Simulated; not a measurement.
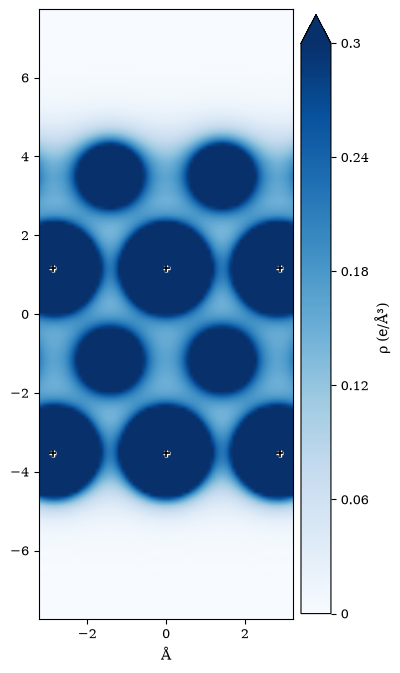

The valence charge density (pseudo) on a plane through atoms (crosses mark nuclei in the plane).

These are results of DFT PBE+D3(BJ), scalar-relativistic, plane waves, PAW, not measurements.

Candidates:
A. Ag (slab), a = 5.76 Å, b = 5.76 Å, c = 24.07 Å, α = 90.00°, β = 90.00°, γ = 120.00°. 
B. InSe (slab), a = 4.03 Å, b = 4.03 Å, c = 34.00 Å, α = 90.00°, β = 90.00°, γ = 120.00°. 
C. Ag16O (slab), a = 5.76 Å, b = 5.76 Å, c = 26.07 Å, α = 90.00°, β = 90.00°, γ = 120.00°. 

### Which system is this?

Candidate A: Ag on the (100) plane of the calculation cell, a cut from vacuum to vacuum, which holds Ag. Ag–Ag (2.88 Å): ρ is about 0.22 e/Å³ halfway.

Timing: 3 timed runs behind this took 35 to 86 s of wall time each, on 2 to 4 threads of Intel Xeon Platinum 8375C (Ice Lake) or Intel Xeon Platinum 8488C (Sapphire Rapids). Shared hosts; development build.
